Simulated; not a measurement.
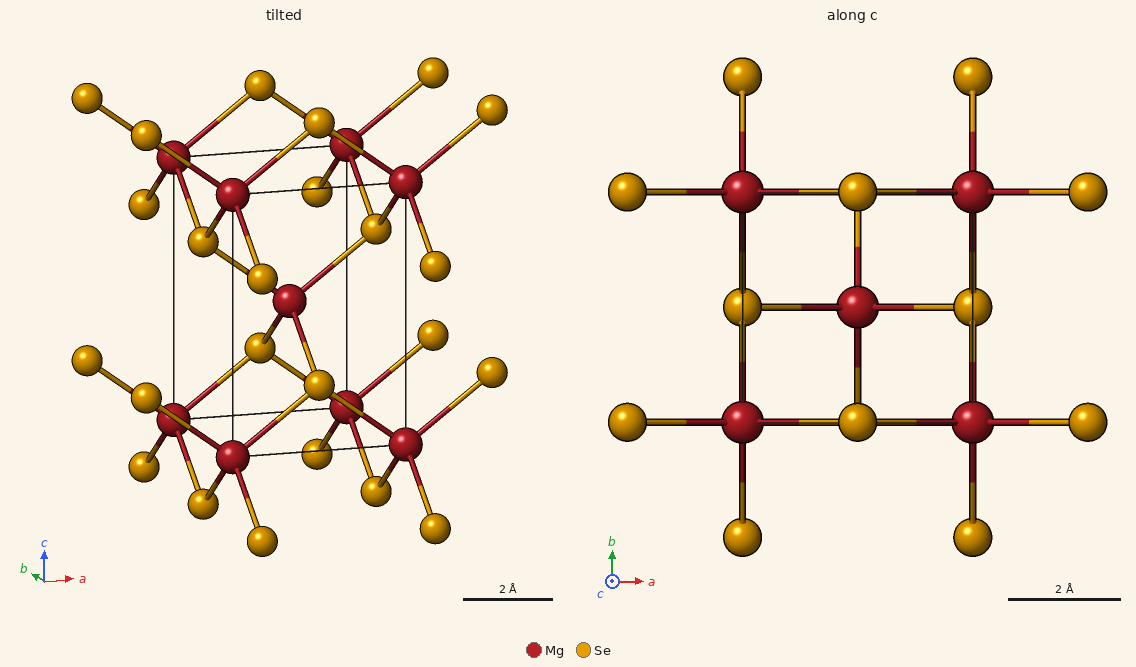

The image is a ball-and-stick drawing of a crystal, viewed slightly off an axis and along the c axis. The box is the conventional unit cell; atoms on or close to its faces, edges and corners are drawn wherever they repeat. Some atoms of the next cells are drawn as well.

MgSe, space group I-4m2 (No. 119), a = 4.13 Å, b = 4.13 Å, c = 6.08 Å, α = 90.00°, β = 90.00°, γ = 90.00°.

Method: G0W0 on PBE, plane waves, PAW; a cutoff energy of 420 eV, k-points about 0.46 Å⁻¹ apart, no spin polarisation.

What is the electronic character?

A semiconductor with a GW gap of 4.11 eV on the k-mesh; by the Kohn–Sham levels that the GW step starts from, with a gap of 2.65 eV, direct.

Starting structure: a structure listed in the Materials Project. Earlier steps of the study may have refined or changed the cell and positions. The program was used for an electronic-structure calculation on it.

Timing: the run behind this (2 atoms in its input) took 37 s of wall time on 4 threads of Arm Neoverse V2, with a peak memory of 0.83 GiB. The host was shared, and the program was a development build.
